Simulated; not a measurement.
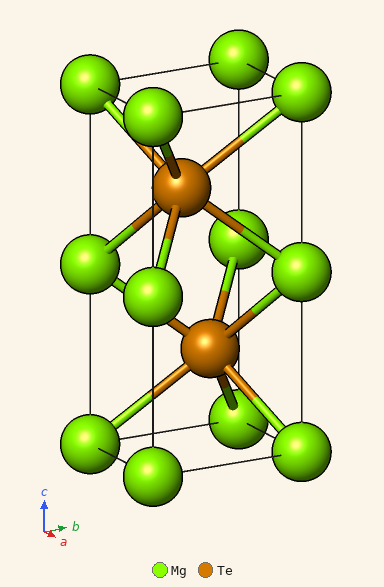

Structure drawing (ball-and-stick), viewed slightly off an axis. The lines enclose the conventional unit cell; boundary atoms appear with their images.

Lattice: a = 4.21 Å, b = 4.21 Å, c = 7.07 Å, α = 90.00°, β = 90.00°, γ = 120.00°.

**What composition does the cell have?**

MgTe. The cell holds 2 Mg, 2 Te, counting shared atoms by their share.

**What space-group symmetry does the structure have?**

P6_3/mmc (No. 194), with Mg on 2a and Te on 2c.

**Which prototype does it follow?**

Nickel arsenide (NiAs) type.

**Does the bonding give isolated units, chains, sheets or a framework?**

The bonds build a three-dimensional framework.

Provenance: a structure listed in the Materials Project. The cell was then strained or its atoms displaced on purpose. It was run through an electronic-structure code as a DFT input.

The PBE single point behind this (4 atoms in its input) took 3.3 s (wall time) on one thread (processor not recorded). Command: `dft run input.yaml --threads 1 --pin off --max-ram 1228MiB --backend cpu --events-out ev --progress --plain --runs-dir out`. The program was a development build.
